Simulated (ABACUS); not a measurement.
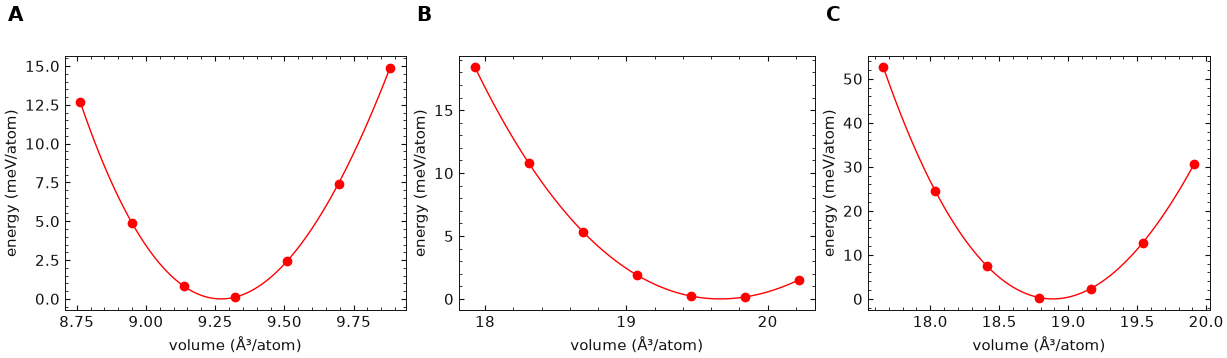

Each panel shows the energy against volume for one of these solids: KF, Fm-3m (No. 225); Ta, Fm-3m (No. 225); ZrH₂, Fm-3m (No. 225).

Computed with ABACUS 3.10.1: DFT in plane waves or numerical atomic orbitals with pseudopotentials, no spin polarisation; energies at scaled volumes of the given cell, shape and fractions fixed, counted from the fit's minimum, third-order Birch-Murnaghan fit. Level: PBE.

### Which panel belongs to which solid?

A is ZrH₂ (energy from 0.11 meV/atom to 14.90 meV/atom, V0 9.271 Å³/atom, B0 132 GPa); B is KF (energy from 0.14 meV/atom to 18.40 meV/atom, V0 19.66 Å³/atom, B0 32.4 GPa); C is Ta (energy from 0.31 meV/atom to 52.58 meV/atom, V0 18.89 Å³/atom, B0 191 GPa).

For KF, limits of the calculation: home made orbitals.

For Ta, limits of the calculation: home made orbitals.

For ZrH₂, limits of the calculation: home made orbitals.

Timing: 24 timed runs behind this (PBE equation of state) took 2.9 to 82 s of wall time each (median 5.5 s), on 4 MPI ranks of AMD EPYC 7B13 (Zen 3) or Intel Xeon Platinum 8581C (Emerald Rapids). Launch command: `OMP_NUM_THREADS=1 mpirun -np 4 abacus > log`. The hosts were shared, so the times are rough.
